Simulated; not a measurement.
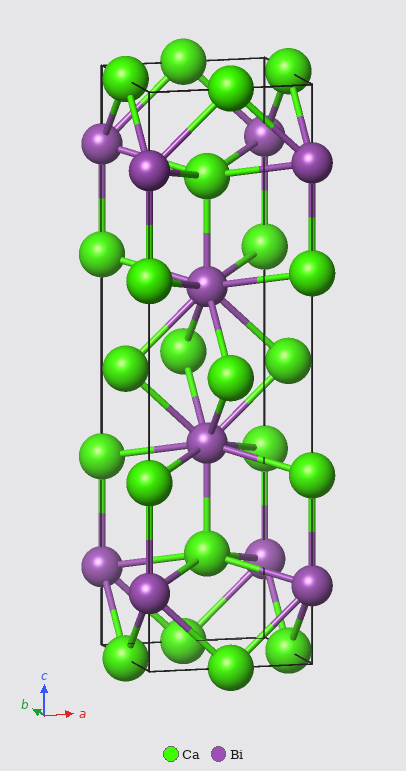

Figure: ball-and-stick view slightly off an axis. The conventional unit cell is outlined; an atom on or near a face, edge or corner is repeated at each equivalent position.

Bonding distances used: Bi–Ca up to 4.21 Å (cut-off distances).

**Which compound is drawn?**

Ca2Bi. The cell holds 8 Ca, 4 Bi, counting shared atoms by their share.

**Give the crystal system and centring.**

Body-centred tetragonal.

**Determine the space group.**

I4/mmm (No. 139), with Ca on 4c, Ca on 4e and Bi on 4e.

**How far does the bonding extend?**

The bonds build a three-dimensional framework.

The initial geometry was a structure based on an entry of the Crystallography Open Database. It was relaxed at fixed volume with the program, DFT PBEsol, scalar-relativistic, plane waves, PAW.

Cost: the PBEsol fixed-volume relaxation behind this (6 atoms in its input) took 4 min on one thread of Arm Neoverse V1, with a peak memory of 0.88 GiB. The host was shared, and the program was a development build.
